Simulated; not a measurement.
## Run report: NbN, single-point calculation

- system: NbN (interface cell, 24 atoms in the cell)
- method: DFT PBEsol, scalar-relativistic, plane waves, PAW, no spin polarisation

The structure derives from an entry of the Crystallography Open Database. It belongs to a series of runs on one base structure; here: symmetric tilt boundary Sigma 3 (1 1 1), mirror on a plane, shift [0, 0], relaxed, on a denser mesh. Figures and captions count atoms from 1; the log counts them from 0 in places.

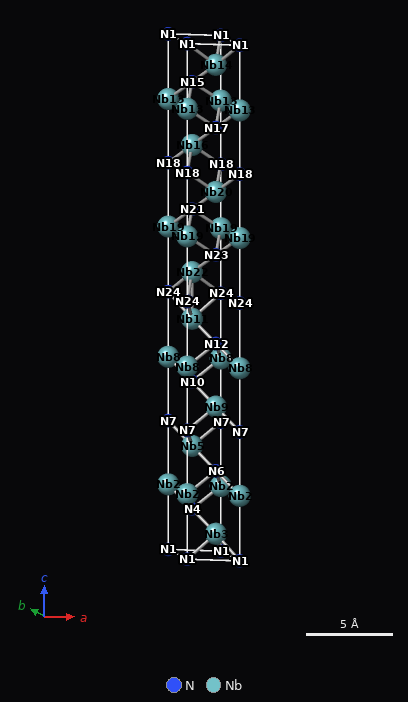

The input geometry (ball-and-stick view of the cell of the calculation, seen slightly off an axis; atoms are numbered from 1 in the order of the input).

## Results in brief

- outcome: converged
- electrons treated: 216
- free energy: −58514.8858 eV
- Fermi energy: 20.355 eV
- gap on the k-point mesh: none (metallic)
- largest force (length of the vector): 0.045 eV/Å
- hardware: 2 threads of Intel Xeon @ 2.50GHz (Skylake/Cascade Lake), 189 GiB of memory available, shared host
- wall time: 5.4 min (CPU time 11 min)
- peak memory: 3 GiB

## The input
```yaml
crystal:
  lattice:
    - [3.0974787953, 0.0, 0.0]
    - [-1.5487393977, 2.6824953244, 0.0]
    - [0.0, 0.0, 30.6382288822]
  atoms:
    - { symbol: "N", position: [0.0, 0.0, 0.0] }
    - { symbol: Nb, position: [0.0, 0.0, 0.126271851] }
    - { symbol: Nb, position: [0.6666666667, 0.3333333333, 0.0452315234] }
    - { symbol: "N", position: [0.3333333333, 0.6666666667, 0.0858820891] }
    - { symbol: Nb, position: [0.3333333333, 0.6666666667, 0.2082151703] }
    - { symbol: "N", position: [0.6666666667, 0.3333333333, 0.167155536] }
    - { symbol: "N", position: [0.0, 1.0, 0.25] }
    - { symbol: Nb, position: [0.0, 0.0, 0.373728149] }
    - { symbol: Nb, position: [0.6666666667, 0.3333333333, 0.2917848297] }
    - { symbol: "N", position: [0.3333333333, 0.6666666667, 0.332844464] }
    - { symbol: Nb, position: [0.3333333333, 0.6666666667, 0.4547684766] }
    - { symbol: "N", position: [0.6666666667, 0.3333333333, 0.4141179109] }
    - { symbol: Nb, position: [0.0, 0.0, 0.873728149] }
    - { symbol: Nb, position: [0.6666666667, 0.3333333333, 0.9547684766] }
    - { symbol: "N", position: [0.3333333333, 0.6666666667, 0.9141179109] }
    - { symbol: Nb, position: [0.3333333333, 0.6666666667, 0.7917848297] }
    - { symbol: "N", position: [0.6666666667, 0.3333333333, 0.832844464] }
    - { symbol: "N", position: [0.0, 1.0, 0.75] }
    - { symbol: Nb, position: [0.0, 0.0, 0.626271851] }
    - { symbol: Nb, position: [0.6666666667, 0.3333333333, 0.7082151703] }
    - { symbol: "N", position: [0.3333333333, 0.6666666667, 0.667155536] }
    - { symbol: Nb, position: [0.3333333333, 0.6666666667, 0.5452315234] }
    - { symbol: "N", position: [0.6666666667, 0.3333333333, 0.5858820891] }
    - { symbol: "N", position: [0.0, 1.0, 0.5] }
basis:
  ecutwfc: 420
kpoints:
  mp_grid: { grid: [21, 21, 4] }
hamiltonian:
  xc: pbesol
scf:
  occupations: { method: gaussian, width: 0.1 }
output:
  forces: true
  stress: true
  eigenvalues: true
  write_density: true
  write_potential: true
  elf: true
  volumetric_format: npy
```

Run as:
```bash
dft run input.yaml --threads 2 --pin off --max-ram 5120MiB --backend cpu --events-out ev --progress --plain --runs-dir out
```

## The program's output
```
Engine: dft, x86_64-unknown-linux-gnu
Pseudopotentials: kind: paw
Pseudopotential: N, paw, valence charge 5, recommended cutoff 420 eV (normal), N.paw
Pseudopotential: Nb, paw, valence charge 13, recommended cutoff 420 eV (normal), Nb.paw
Functional definition: PBEsol
  exchange = pbesol_x
  correlation = pbesol_c
Crystal: 24 atoms, lattice volume = 254.572 Å³
Basis set: ecut = 420 eV, 4951 PW (Γ), exchange–correlation on 48×48×432 points (8 copies of the dense FFT grid, shifted against one another)
Bands: 132, of which v1, the nominal top of the filled ones, is band 108 counted from 1 (107 counted from 0)
Symmetry: 24 space group operations
Space group: P63/mmc (ITA 194), of the structure as read, at distance tolerance 6.3e-5 Å
k-points: 144 of 1764
Non-local potential: N, projectors of the file, l = 0: 2, l = 1: 2, l = 2: 1
Non-local potential: Nb, projectors of the file, l = 0: 3, l = 1: 2, l = 2: 2, l = 3: 1
PAW form: soft (Blöchl's): semilocal exchange-correlation on the pseudo side does not see the compensation charge
PAW frozen core: N, regenerated for the run's functional, and the local potential with it (the file was generated under x = pbe(κ = 0.804, μ = 0.2195149727645171), c = pbe(β = 0.06672455060314922))
PAW frozen core: Nb, regenerated for the run's functional, and the local potential with it (the file was generated under x = pbe(κ = 0.804, μ = 0.2195149727645171), c = pbe(β = 0.06672455060314922))
PAW one-centre angular grid: N, 110 points (default); XC on 64 Gauss nodes
PAW one-centre angular grid: Nb, 590 points (default); XC on 64 Gauss nodes
Initial density: superposition of atomic densities (neutral atoms: chi_scale 0, normalization atom), corrected by the library's trained network
Initial wavefunctions: pseudopotential atomic-orbital guess
Functional: x = pbesol(κ = 0.804, μ = 0.12345679012345678), c = pbesol(β = 0.046)
SCF iter   1: F=—  HF=-58515.003125 eV  |F-HF|=—  |Δ(HF+E_count)|=         —  Δρ=1.35e-2  dr2=6.83e-1  ethr=1.77e-3  ⟨swp⟩=4.5  Hψ=70039  notcnv=0
preconditioner: auto → Kerker (q_TF=auto, 2.655 Å⁻¹)  [metal: Δε(μ)=0.001 eV  Ē_g=8.763 eV  σ=0.100 eV  W_gap=0.00  n_scr=102 (ndim 8)  ℏωp=25.5 eV  f_vac=0.000  D(μ)=10.74/eV (n_scr^D=116)]
SCF iter   2: F=—  HF=-58514.904305 eV  |F-HF|=—  |Δ(HF+E_count)|=   9.88e-2  Δρ=4.94e-3  dr2=1.39e-1  ethr=3.16e-4  ⟨swp⟩=1.4  Hψ=22192  notcnv=0  defer=24
SCF iter   3: F=—  HF=-58514.886441 eV  |F-HF|=—  |Δ(HF+E_count)|=   1.79e-2  Δρ=1.30e-3  dr2=1.27e-2  ethr=6.43e-5  ⟨swp⟩=2.2  Hψ=21901  notcnv=0  defer=24
SCF iter   4: F=—  HF=-58514.885281 eV  |F-HF|=—  |Δ(HF+E_count)|=   1.16e-3  Δρ=3.57e-4  dr2=5.43e-4  ethr=5.90e-6  ⟨swp⟩=2.2  Hψ=22798  notcnv=0  defer=24
SCF iter   5: F=—  HF=-58514.885224 eV  |F-HF|=—  |Δ(HF+E_count)|=   5.69e-5  Δρ=6.54e-5  dr2=3.11e-5  ethr=2.51e-7  ⟨swp⟩=2.0  Hψ=24131  notcnv=0  defer=24
SCF iter   6: F=—  HF=-58514.885787 eV  |F-HF|=—  |Δ(HF+E_count)|=   5.62e-4  Δρ=1.42e-5  dr2=1.35e-6  ethr=1.44e-8  ⟨swp⟩=2.0  Hψ=26026  notcnv=0  defer=758
SCF iter   7: F=-58514.885786 eV  HF=-58514.885786 eV  |F-HF|=5.97e-8  |Δ(HF+E_count)|=   1.34e-7  Δρ=5.46e-6  dr2=8.88e-8  ethr=4.63e-11  ⟨swp⟩=14.0  Hψ=131325  notcnv=0
SCF 1 converged in 7 iterations: F = -58514.885786 eV  dr2 = 8.88e-8
  greatest PAW one-centre occupation: 0.998 electrons in one spin orbital (limit 2), on the Nb atom at site 18 (counted from 0), in its partial waves of l = 0
SCF converged after 7 iterations
Free energy (F): -58514.885786 eV
Harris-Foulkes:  -58514.885786 eV  (|F-HF|=5.97e-8)
Internal energy: -58514.831348 eV  (E = F + TS)
E sigma→0 (E₀):  -58514.858567 eV
Entropy (-TS):   -0.054438 eV (-2.268 meV/atom)
Fermi energy:    20.354611 eV
--- Per-component energies (eV) ---
  E_band       = -145.988080
  E_kinetic    = 6340.630697
  E_local      = -8830.798000  (includes V_loc(G=0)·N_el)
  E_nonlocal   = 1986.955656
  E_hartree    = 2685.552541
  E_xc         = -2827.835625
  E_vxc        = -3489.203749  (∫ρ·V_xc dr)
  E_paw        = -37675.774744  (= ΣΔE_a)
  E_vpaw       = -1524.673860  (= ΣTr[D̂ρ^β])
  E_aug_tail   = 0.001155  (compensation charges beyond the density's cutoff)
  E_ewald      = -20196.164722
  E_core_change = 2.601693  (= ΣΔE_core)
  E_smearing   = -0.054438  (= −TS)
  E_closure    = -0.000000  (closes the sum)
  Σ components = -58514.885786   (vs F -58514.885786, Δ=0.00e0)
--- Forces (eV/Å), atoms counted from 1 ---
  atom   1  N      0.00000000    -0.00000000     0.00000000
  atom   2  Nb    -0.00000000    -0.00000000    -0.02351453
  atom   3  Nb     0.00000000     0.00000000    -0.04463747
  atom   4  N     -0.00000000    -0.00000000     0.01465903
  atom   5  Nb     0.00000000    -0.00000000     0.00470813
  atom   6  N      0.00000000     0.00000000     0.00180426
  atom   7  N      0.00000000     0.00000000     0.00000000
  atom   8  Nb     0.00000000     0.00000000     0.02351453
  atom   9  Nb     0.00000000     0.00000000    -0.00470813
  atom  10  N     -0.00000000    -0.00000000    -0.00180426
  atom  11  Nb    -0.00000000    -0.00000000     0.04463747
  atom  12  N      0.00000000     0.00000000    -0.01465903
  atom  13  Nb     0.00000000    -0.00000000     0.02351453
  atom  14  Nb     0.00000000     0.00000000     0.04463747
  atom  15  N     -0.00000000    -0.00000000    -0.01465903
  atom  16  Nb    -0.00000000    -0.00000000    -0.00470813
  atom  17  N      0.00000000     0.00000000    -0.00180426
  atom  18  N     -0.00000000    -0.00000000     0.00000000
  atom  19  Nb     0.00000000     0.00000000    -0.02351453
  atom  20  Nb     0.00000000     0.00000000     0.00470813
  atom  21  N     -0.00000000    -0.00000000     0.00180426
  atom  22  Nb    -0.00000000    -0.00000000    -0.04463747
  atom  23  N      0.00000000     0.00000000     0.01465903
  atom  24  N      0.00000000     0.00000000     0.00000000
  max |Σ_I F_I| component: 8.36e-17 eV/Å
--- Stress (GPa, compression-positive) ---
       -2.303386       0.000000       0.000000
        0.000000      -2.303386       0.000000
        0.000000       0.000000       0.669208
  P = ⅓ Tr σ = -1.3125 GPa (-13.125 kbar)
--- Band table (eV; the first three rows and the last of 144) ---
  k-point 0: bands = ["-35.9189", "-35.9181", "-35.9131", "-35.9122", "-35.8099", "-35.8096", "-35.7504", "-35.7503", "-35.5795", "-35.5794", "-35.5008", "-35.5008", "-12.6726", "-12.6276", "-12.5747", "-12.4709", "-12.2861", "-12.1067", "-12.0474", "-11.8281", "-11.7596", "-11.7122", "-11.7122", "-11.7118", "-11.7118", "-11.7102", "-11.7102", "-11.7099", "-11.7099", "-11.6445", "-11.6100", "-11.6100", "-11.6099", "-11.6099", "-11.5691", "-11.5691", "-11.5691", "-11.5691", "-11.3858", "-11.3858", "-11.3858", "-11.3858", "-11.3708", "-11.3544", "-11.3164", "-11.3164", "-11.3163", "-11.3163", "2.8035", "2.8761", "3.0576", "3.2540", "3.6092", "3.9359", "4.1898", "4.5912", "4.8370", "5.1567", "5.3630", "5.4852", "11.2285", "11.3995", "11.6995", "12.1326", "12.7123", "13.2503", "13.2503", "13.3030", "13.3030", "13.3638", "13.4825", "13.4825", "13.6142", "13.6142", "13.8640", "14.1644", "14.1644", "14.4310", "14.4310", "14.6803", "14.8780", "14.8780", "15.2087", "15.3240", "15.3240", "15.8474", "15.8474", "16.0992", "16.4145", "16.4154", "16.4154", "16.8292", "16.8292", "17.0766", "17.2375", "17.2375", "17.9194", "18.2569", "18.4402", "18.4402", "18.4753", "18.4753", "18.7590", "18.7934", "18.7934", "18.8992", "18.8992", "19.0719", "19.3503", "19.4638", "19.4638", "19.6960", "19.6960", "19.7868", "20.0629", "20.1821", "20.1821", "20.3419", "20.3419", "20.4524", "20.4524", "20.7182", "20.8825", "20.8825", "20.9763", "21.0106", "21.0106", "21.2596", "21.2596", "21.4928", "21.4928", "21.6306"]
  k-point 1: bands = ["-35.9188", "-35.9183", "-35.9130", "-35.9124", "-35.8098", "-35.8097", "-35.7504", "-35.7503", "-35.5795", "-35.5794", "-35.5008", "-35.5008", "-12.6686", "-12.6396", "-12.5565", "-12.4873", "-12.2644", "-12.1527", "-11.9995", "-11.8672", "-11.7276", "-11.7121", "-11.7121", "-11.7119", "-11.7119", "-11.7102", "-11.7102", "-11.7099", "-11.7099", "-11.6553", "-11.6100", "-11.6100", "-11.6099", "-11.6099", "-11.5691", "-11.5691", "-11.5691", "-11.5691", "-11.3858", "-11.3858", "-11.3858", "-11.3858", "-11.3681", "-11.3566", "-11.3163", "-11.3163", "-11.3163", "-11.3163", "2.8110", "2.8602", "3.0865", "3.2201", "3.6539", "3.8694", "4.2611", "4.5205", "4.9012", "5.1100", "5.3919", "5.4732", "11.2452", "11.3590", "11.7661", "12.0558", "12.8074", "13.2350", "13.2561", "13.2561", "13.2923", "13.2923", "13.5026", "13.5026", "13.5941", "13.5941", "14.0047", "14.1976", "14.1976", "14.3796", "14.3796", "14.5308", "14.9452", "14.9452", "15.2447", "15.2447", "15.3609", "15.9187", "15.9366", "15.9366", "16.3115", "16.3115", "16.5796", "16.9209", "16.9209", "16.9998", "17.1927", "17.1927", "17.9733", "18.2056", "18.4482", "18.4482", "18.4726", "18.4726", "18.8038", "18.8041", "18.8041", "18.8781", "18.8781", "19.0123", "19.4174", "19.5003", "19.5003", "19.6651", "19.6651", "19.6964", "20.1689", "20.1783", "20.1783", "20.3723", "20.3723", "20.4360", "20.4360", "20.5726", "20.8162", "20.8162", "21.0320", "21.0320", "21.1340", "21.3852", "21.3852", "21.4103", "21.4103", "21.6202"]
  k-point 2: bands = ["-35.9185", "-35.9185", "-35.9127", "-35.9127", "-35.8097", "-35.8097", "-35.7503", "-35.7503", "-35.5795", "-35.5795", "-35.5008", "-35.5008", "-12.6569", "-12.6569", "-12.5217", "-12.5217", "-12.2140", "-12.2140", "-11.9317", "-11.9317", "-11.7120", "-11.7120", "-11.7120", "-11.7120", "-11.7100", "-11.7100", "-11.7100", "-11.7100", "-11.6852", "-11.6852", "-11.6099", "-11.6099", "-11.6099", "-11.6099", "-11.5691", "-11.5691", "-11.5691", "-11.5691", "-11.3858", "-11.3858", "-11.3858", "-11.3858", "-11.3621", "-11.3621", "-11.3163", "-11.3163", "-11.3163", "-11.3163", "2.8321", "2.8321", "3.1511", "3.1511", "3.7549", "3.7549", "4.3911", "4.3911", "5.0112", "5.0112", "5.4392", "5.4392", "11.2927", "11.2927", "11.9064", "11.9064", "13.0110", "13.0110", "13.2720", "13.2720", "13.2720", "13.2720", "13.5483", "13.5483", "13.5483", "13.5483", "14.2650", "14.2650", "14.2814", "14.2814", "14.2814", "14.2814", "15.0905", "15.0905", "15.0905", "15.0905", "15.6360", "15.6360", "16.1199", "16.1199", "16.1199", "16.1199", "16.8129", "16.8129", "17.0737", "17.0737", "17.0737", "17.0737", "18.0909", "18.0909", "18.4631", "18.4631", "18.4631", "18.4631", "18.8361", "18.8361", "18.8361", "18.8361", "18.9036", "18.9036", "19.5504", "19.5504", "19.5846", "19.5846", "19.5846", "19.5846", "20.2456", "20.2456", "20.2456", "20.2456", "20.3616", "20.3616", "20.6182", "20.6182", "20.6182", "20.6182", "21.2057", "21.2057", "21.2057", "21.2057", "21.3794", "21.3794", "21.6160", "21.6160"]
  k-point 143: bands = ["-35.7896", "-35.7896", "-35.7896", "-35.7896", "-35.6848", "-35.6848", "-35.6848", "-35.6848", "-35.4774", "-35.4774", "-35.4018", "-35.4018", "-12.4089", "-12.4089", "-12.3970", "-12.3970", "-12.3619", "-12.3619", "-12.3564", "-12.3564", "-12.3481", "-12.3481", "-12.2384", "-12.2384", "-12.1601", "-12.1601", "-12.1431", "-12.1431", "-12.0721", "-12.0721", "-11.9846", "-11.9846", "-11.9403", "-11.9403", "-11.8787", "-11.8787", "-11.8552", "-11.8552", "-11.7904", "-11.7904", "-11.7863", "-11.7863", "-11.7765", "-11.7765", "-11.7140", "-11.7140", "-11.2996", "-11.2996", "4.2962", "4.2962", "4.3188", "4.3188", "4.3349", "4.3349", "4.3350", "4.3350", "4.4844", "4.4844", "5.2594", "5.2594", "12.7505", "12.7505", "12.7753", "12.7753", "12.8071", "12.8071", "12.8079", "12.8079", "12.9644", "12.9644", "13.4210", "13.4210", "13.5460", "13.5460", "14.0764", "14.0764", "14.0776", "14.0776", "14.1027", "14.1027", "14.1174", "14.1174", "14.1305", "14.1305", "14.1515", "14.1515", "14.1832", "14.1832", "14.1837", "14.1837", "14.2504", "14.2504", "14.7351", "14.7351", "15.8112", "15.8112", "19.6332", "19.6332", "19.6431", "19.6431", "19.8684", "19.8684", "19.8772", "19.8772", "20.0306", "20.0306", "20.2912", "20.2912", "20.5685", "20.5685", "20.7285", "20.7285", "21.1322", "21.1322", "21.2411", "21.2411", "21.5826", "21.5826", "22.0342", "22.0342", "22.0630", "22.0630", "22.3439", "22.3439", "22.6401", "22.6401", "22.7426", "22.7426", "22.8381", "22.8381", "23.2494", "23.2494"]
```

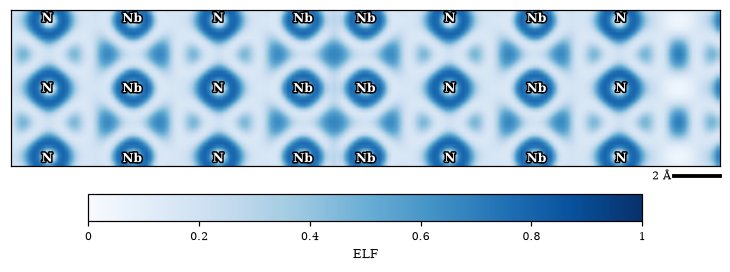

Electron localisation function on the (11̄0) plane of the calculation cell. Nb–Nb (2.77 Å): the ELF is about 0.30 at the midpoint (no shared electron pair). The strong features right at Nb lie inside the PAW spheres (semicore, d or f shells) and say nothing about bonding. Core electrons are frozen (PAW), so the fields are smoothed inside the atomic spheres.

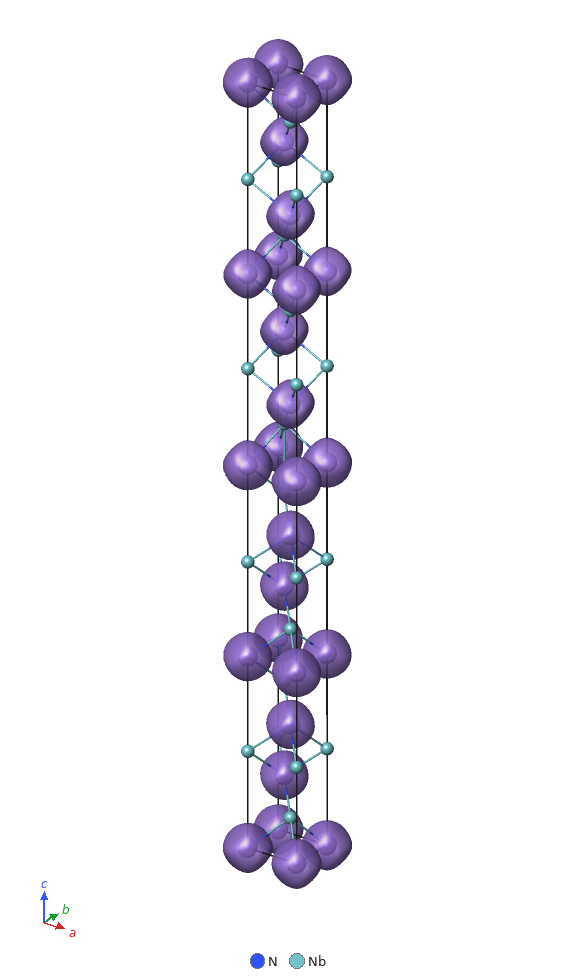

Isosurface of the electron localisation function at 0.6 (purple), seen slightly off an axis. Core shells and regions of very low density are left out. Sticks mark near contacts. The outline is the calculation cell. Along the contacts the grid gives the following. Nb–N (2.17 Å): the ELF peaks at about 0.80 in the valence shell of N, 0.6 Å from its nucleus, and drops to about 0.15 between the two atoms (no shared pair; the contact is polar). Nb–Nb (2.77 Å): the ELF is about 0.30 at the midpoint (no shared electron pair).

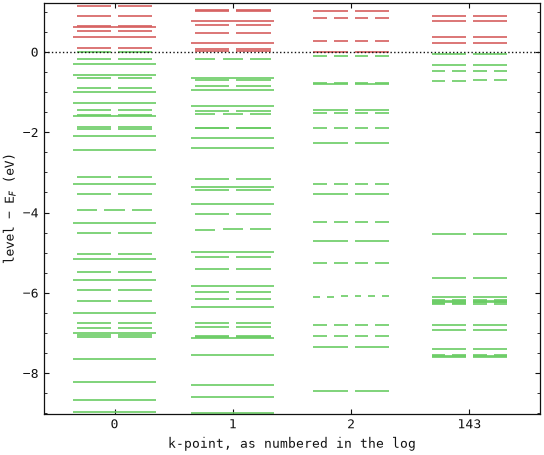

Kohn–Sham levels near the Fermi level (dotted) at the few k-points that the log prints; levels within 0.02 eV of each other stand side by side. The system is metallic on the full mesh.
